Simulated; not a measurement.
## MgO: phonon calculation

- system: MgO (Fm-3m, 2 atoms in the cell)
- method: DFT PBE, scalar-relativistic, plane waves, PAW, no spin polarisation

The structure derives from an entry of the Crystallography Open Database. It belongs to a series of runs on one base structure; here: zone-centre phonons at 50 GPa. Figures and captions count atoms from 1; the log counts them from 0 in places.

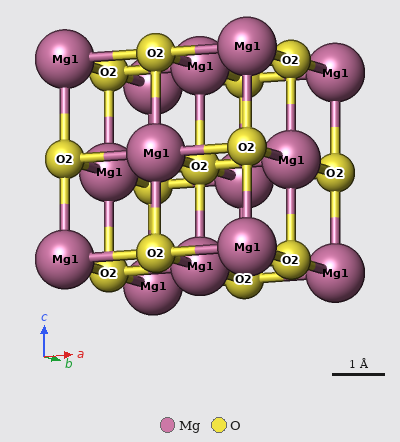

The structure (ball-and-stick view of the cell 4 times as large as that of the calculation, set on its symmetry axes, seen at an oblique angle; atoms are numbered from 1 in the order of the input). Near neighbours in the crystal (not all of them lie inside the picture): Mg has 6 O at 1.98 Å; O has 6 Mg at 1.98 Å.

Summary

- outcome: converged
- space group (tolerance 0.01 Å): Fm-3m (225)
- electrons treated: 16
- free energy: −2493.6549 eV
- Fermi energy: 10.686 eV
- gap on the k-point mesh: 6.76 eV
- ε∞ (xx, yy, zz): 3.04, 3.04, 3.04
- Born charges (mean of the diagonal): Mg1 (1.91 e); O2 (−1.91 e)
- hardware: 1 thread of AMD EPYC (Zen 5), 32 GiB of memory available, shared host
- wall time: 3 s
- peak memory: 0.42 GiB

The input
```yaml
crystal:
  lattice:
    - [0.0, 1.9795704559, 1.9795704559]
    - [1.9795704559, 0.0, 1.9795704559]
    - [1.9795704559, 1.9795704559, 0.0]
  atoms:
    - { symbol: Mg, position: [0.0, 0.0, 0.0] }
    - { symbol: O, position: [0.5, 0.5, 0.5] }
basis:
  ecutwfc: 420
kpoints:
  mp_grid: { grid: [10, 10, 10] }
hamiltonian:
  xc: pbe
scf:
  occupations: { method: fixed }
output:
  eigenvalues: true
phonons:
  method: dfpt
  dielectric: true
  rigid_motions: translations
  eigenvectors: true
```

Launch command:
```bash
dft run input.yaml --threads 1 --pin off --max-ram 3072MiB --backend cpu --events-out ev --progress --plain --runs-dir out
```

The program's output
```
Engine: dft, x86_64-unknown-linux-gnu
Pseudopotentials: kind: paw
Pseudopotential: Mg, paw, valence charge 10, recommended cutoff 420 eV (normal), Mg.paw
Pseudopotential: O, paw, valence charge 6, recommended cutoff 420 eV (normal), O.paw
Functional definition: PBE
  parameter kappa = 0.804
  parameter beta = 0.06672455060314922
  exchange = pbe_x(kappa = kappa, mu = beta*pi^2/3)
  correlation = pbe_c(beta = beta)
Crystal: 2 atoms, lattice volume = 15.515 Å³
Basis set: ecut = 420 eV, 307 PW (Γ), exchange–correlation on 40×40×40 points (8 copies of the dense FFT grid, shifted against one another)
Bands: 12, of which v1, the nominal top of the filled ones, is band 8 counted from 1 (7 counted from 0)
Symmetry: 48 space group operations
k-points: 102 of 1000 (irreducible under 8 space group operations, time reversal used)
Non-local potential: Mg, projectors of the file, l = 0: 3, l = 1: 2, l = 2: 1
Non-local potential: O, projectors of the file, l = 0: 2, l = 1: 2, l = 2: 1
PAW form: soft (Blöchl's): semilocal exchange-correlation on the pseudo side does not see the compensation charge
PAW one-centre angular grid: Mg, 110 points (default); XC on 64 Gauss nodes
PAW one-centre angular grid: O, 110 points (default); XC on 64 Gauss nodes
Initial density: superposition of atomic densities (neutral atoms: chi_scale 0, normalization atom), corrected by the library's trained network
Initial wavefunctions: pseudopotential atomic-orbital guess
Functional: x = pbe(κ = 0.804, μ = 0.2195149727645171), c = pbe(β = 0.06672455060314922)
SCF iter   1: F=—  HF=-2493.655153 eV  |F-HF|=—  |Δ(HF+E_count)|=         —  Δρ=2.90e-3  dr2=1.08e-3  ethr=1.77e-3  ⟨swp⟩=4.7  Hψ=6440  notcnv=0  defer=181
preconditioner: auto → none  [insulator: Δε(μ)=6.739 eV  Ē_g=20.782 eV  n_scr=0 (ndim 8)  ℏωp=26.7 eV  f_vac=0.000  ε∞_Penn≈2.6]
SCF iter   2: F=—  HF=-2493.654922 eV  |F-HF|=—  |Δ(HF+E_count)|=   2.31e-4  Δρ=1.23e-3  dr2=9.96e-5  ethr=6.77e-6  ⟨swp⟩=2.2  Hψ=2548  notcnv=0  defer=202
SCF iter   3: F=—  HF=-2493.654913 eV  |F-HF|=—  |Δ(HF+E_count)|=   9.43e-6  Δρ=3.62e-4  dr2=6.23e-6  ethr=6.23e-7  ⟨swp⟩=2.0  Hψ=1744  notcnv=0  defer=190
SCF iter   4: F=—  HF=-2493.654931 eV  |F-HF|=—  |Δ(HF+E_count)|=   1.83e-5  Δρ=6.38e-5  dr2=2.40e-7  ethr=3.89e-8  ⟨swp⟩=2.0  Hψ=2037  notcnv=0  defer=73
SCF iter   5: F=—  HF=-2493.654931 eV  |F-HF|=—  |Δ(HF+E_count)|=   3.28e-7  Δρ=3.22e-5  dr2=6.53e-8  ethr=1.50e-9  ⟨swp⟩=2.3  Hψ=2033  notcnv=0  defer=1
SCF iter   6: F=—  HF=-2493.654931 eV  |F-HF|=—  |Δ(HF+E_count)|=   5.50e-8  Δρ=2.53e-6  dr2=2.59e-10  ethr=4.08e-10  ⟨swp⟩=2.0  Hψ=2040  notcnv=0  defer=1
SCF iter   7: F=-2493.654931 eV  HF=-2493.654931 eV  |F-HF|=2.18e-11  |Δ(HF+E_count)|=  3.20e-10  Δρ=5.16e-7  dr2=1.74e-11  ethr=1.00e-12  ⟨swp⟩=7.3  Hψ=6359  notcnv=0
SCF 1 converged in 7 iterations: F = -2493.654931 eV  dr2 = 1.74e-11
  greatest PAW one-centre occupation: 1.000 electrons in one spin orbital (limit 2), on the Mg atom at site 0 (counted from 0), in its partial waves of l = 0
```

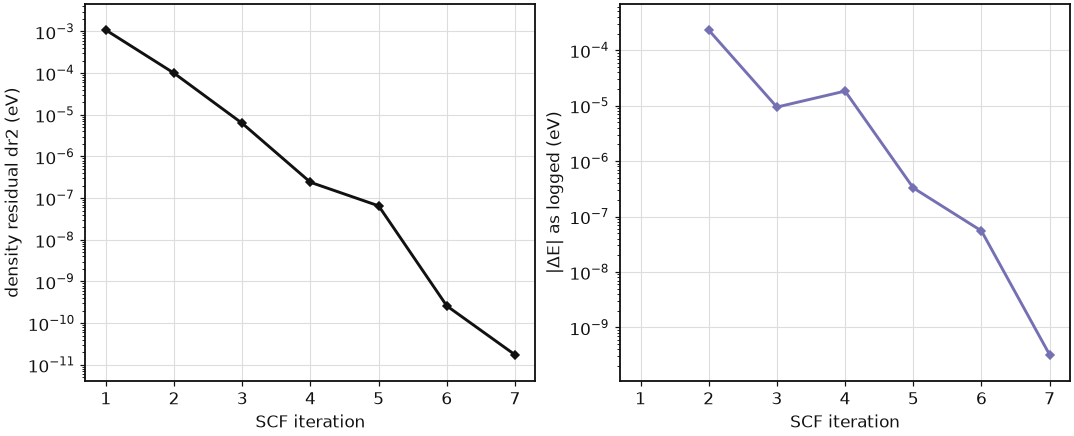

Convergence of the self-consistent field: density residual dr2 and size of the energy change against the SCF iteration. The residual falls at every step.

```
NSCF: frozen V_eff on 2 k-points
DFPT response loops at Γ: preconditioner auto → none (the input reference at scf.mixing.eps_inf says where Resta's filter doesn't serve); β = 0.50; Broyden in place of MSR1
SCF converged after 7 iterations
Free energy (F): -2493.654931 eV
Harris-Foulkes:  -2493.654931 eV  (|F-HF|=2.18e-11)
Internal energy: -2493.654931 eV  (E = F + TS)
E sigma→0 (E₀):  -2493.654931 eV
Fermi energy:    10.685884 eV
--- Per-component energies (eV) ---
  E_band       = -250.701743
  E_kinetic    = 261.920894
  E_local      = -1483.152106  (includes V_loc(G=0)·N_el)
  E_nonlocal   = 143.318144
  E_hartree    = 512.718310
  E_xc         = -107.133816
  E_vxc        = -137.450325  (∫ρ·V_xc dr)
  E_paw        = -449.593797  (= ΣΔE_a)
  E_vpaw       = -60.777634  (= ΣTr[D̂ρ^β])
  E_aug_tail   = 0.002512  (compensation charges beyond the density's cutoff)
  E_ewald      = -1371.735073
  E_smearing   = -0.000000  (= −TS)
  E_closure    = 0.000000  (closes the sum)
  Σ components = -2493.654931   (vs F -2493.654931, Δ=0.00e0)
--- Band table (eV; the first three rows and the last of 102) ---
  k-point 0: bands = ["-61.0384", "-27.7248", "-27.7248", "-27.7248", "-7.6227", "10.6859", "10.6859", "10.6859", "17.4493", "27.5561", "27.5561", "27.5561"]
  k-point 1: bands = ["-61.0363", "-27.7428", "-27.7263", "-27.7263", "-7.4720", "9.9929", "10.5926", "10.5926", "18.0541", "26.2364", "27.8663", "27.8663"]
  k-point 2: bands = ["-61.0310", "-27.7894", "-27.7303", "-27.7303", "-7.0549", "8.4808", "10.3583", "10.3583", "19.1945", "24.7913", "28.5820", "28.5820"]
  k-point 101: bands = ["-61.0098", "-27.8434", "-27.8148", "-27.7879", "-5.3933", "6.6918", "7.6347", "8.5963", "22.6662", "24.4654", "24.9107", "29.3269"]
--- Phonons (Γ-DFPT): 2 representative perturbations + reference, on 102 of 1000 k-points (Σ response iterations 7) ---
  k mesh reduced under 8 symmetry operations, with k and −k counted as one. Each operation leaves every solved perturbation unchanged. A smaller set is not considered because the run solves the response to a homogeneous field
  ASR residual: 3.618e-4 → 0.000e0 eV/Å²; symmetrization residual: 6.096e-9 eV/Å²
  ASR residual per site (eV/Å²): 3.62e-4 1.75e-4
  Γ frequencies (cm⁻¹): 0.00 0.00 0.00 572.93 572.93 572.93
  ε∞ (high-frequency dielectric tensor):
        3.038253    -0.000000     0.000000
        0.000000     3.038253    -0.000000
        0.000000     0.000000     3.038253
  ε⁰ (static dielectric tensor: ions relaxed, cell fixed):
        6.690860    -0.000000     0.000000
        0.000000     6.690860    -0.000000
       -0.000000    -0.000000     6.690860
  ε⁰ − ε∞ (ionic part):
        3.652607     0.000000    -0.000000
        0.000000     3.652607    -0.000000
       -0.000000    -0.000000     3.652607
  softest optical mode at Γ: 572.93 cm⁻¹; the repairs (sum rule, projections) moved no ω² at Γ by more than (2.01 cm⁻¹)²
  Born effective charges Z* (e; rows j = field, columns β = displacement):
    site 0:
         1.90979   -0.00000   -0.00000
         0.00000    1.90979    0.00000
         0.00000   -0.00000    1.90979
    site 1:
        -1.90979    0.00000    0.00000
        -0.00000   -1.90979    0.00000
         0.00000    0.00000   -1.90979
  Z* charge neutrality: 1.410e-5 e pre-enforcement
  k-mesh period / interband length: 28.0 Å / 1.17 Å = 24.03 at k = (0.0000, 0.0000, 0.0000), direct gap 6.763 eV — 14 or more, which is no proof of convergence
  optical modes at Γ without the LO–TO term, one row a degenerate level:
      ω (cm⁻¹)  modes    IR ((D/Å)²/amu)
        572.93      3            26.1647
  optical modes at Γ + LO–TO along q̂ = [1.0000, 0.0000, 0.0000]:
      ω (cm⁻¹)  modes    IR ((D/Å)²/amu)
        572.93      2            17.4431
        850.22      1             8.7216
  optical modes at Γ + LO–TO along q̂ = [0.0000, 1.0000, 0.0000]:
      ω (cm⁻¹)  modes    IR ((D/Å)²/amu)
        572.93      2            17.4431
        850.22      1             8.7216
  optical modes at Γ + LO–TO along q̂ = [0.0000, 0.0000, 1.0000]:
      ω (cm⁻¹)  modes    IR ((D/Å)²/amu)
        572.93      2            17.4431
        850.22      1             8.7216
```

File optical_modes.tsv
```
# format = dft-optical-modes/1
# cell_volume_ang3 = 1.5514682283660282e1
# eps_inf = 3.038252507012329e0 -2.0543252740130514e-32 1.8488927466117464e-32 2.0286462080878883e-32 3.038252507012329e0 -1.6049416203226962e-34 0e0 0e0 3.038252507012328e0
# One row of degenerate optical modes each, rigid motions of the cell and of its bodies left out; wavenumber_inv_cm is that of the modes' mean omega^2, negative where that is. nan stands for what is not given.
# A row whose q is 0 0 0 is without the LO-TO term; the others hold that term of the approach to the zone centre along q, a Cartesian unit vector.
# oscillator_strength: the sum of Re conj(p) p^T over the row's modes, p that of Z* e/sqrt(mass) over the atoms, about the cell's centre of mass, e the mode's unit eigenvector; ir_intensity: its trace, 23.0708 in its unit to 1 in that of the other. The rows at q 0 0 0 hold the undamped dielectric function at nu cm^-1, of a cell of V A^3: eps_inf + (4.92064e7/V) sum oscillator_strength/(nu_row |nu_row| - nu^2). That is of the vibrations: a cell of net charge Q e and mass M amu holds -(4.92064e7/V) Q^2/(M nu^2) besides, of its free fall, and where the turns of a body are left out the sum lacks their strength.
# q_x	q_y	q_z	wavenumber_inv_cm	degeneracy	ir_intensity[(D/angstrom)^2/amu]	oscillator_strength_xx[e^2/amu]	oscillator_strength_xy[e^2/amu]	oscillator_strength_xz[e^2/amu]	oscillator_strength_yy[e^2/amu]	oscillator_strength_yz[e^2/amu]	oscillator_strength_zz[e^2/amu]
0e0	0e0	0e0	5.729334623870601e2	3	2.616470752736477e1	3.780353708389147e-1	1.3470110474285046e-33	-4.066448445067183e-34	3.780353708389151e-1	2.7755575615628914e-17	3.780353708389149e-1
1e0	0e0	0e0	5.729334623870601e2	2	1.7443138351576522e1	3.5967498955887727e-66	-1.092858019611806e-33	-4.066448445067182e-34	3.7803537083891536e-1	-5.551115123125783e-17	3.780353708389149e-1
1e0	0e0	0e0	8.502237320562346e2	1	8.72156917578825e0	3.780353708389147e-1	2.4398690670403096e-33	0e0	1.5747100730520736e-65	0e0	0e0
0e0	1e0	0e0	5.729334623870601e2	2	1.7443138351576504e1	3.780353708389147e-1	2.4398690670403096e-33	-4.0664484450671875e-34	4.1936811306405106e-32	1.2591107184842188e-16	3.78035370838915e-1
0e0	1e0	0e0	8.502237320562348e2	1	8.721569175788263e0	3.1593304308520834e-66	-1.0928580196118055e-33	5.494647475810951e-49	3.7803537083891525e-1	-1.9006779095468736e-16	9.556186522500906e-32
0e0	0e0	1e0	5.729334623870601e2	2	1.7443138351576504e1	3.780353708389147e-1	1.3470110474285046e-33	-3.3163974384526906e-49	3.78035370838915e-1	1.147189765730066e-16	3.481273076842814e-32
0e0	0e0	1e0	8.50223732056235e2	1	8.721569175788261e0	4.374194647366868e-67	9.029329384329506e-50	-4.066448445067183e-34	1.8638582802846718e-32	-8.394071456561461e-17	3.7803537083891514e-1
```

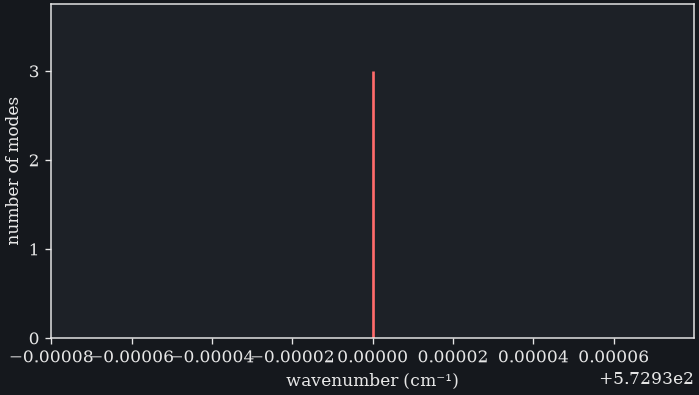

Optical phonons at the zone centre (no LO–TO term); neighbouring modes closer than 3 cm⁻¹ are counted in one stick. 3 modes from 573 to 573 cm⁻¹, none imaginary.

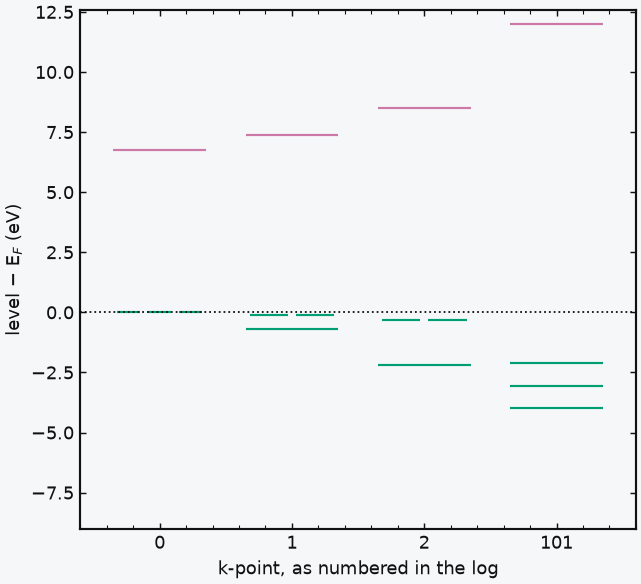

Kohn–Sham levels near the Fermi level (dotted) at the few k-points that the log prints; levels within 0.02 eV of each other stand side by side. Among these points the highest filled and lowest empty levels are 6.76 eV apart, which is the gap on the mesh.
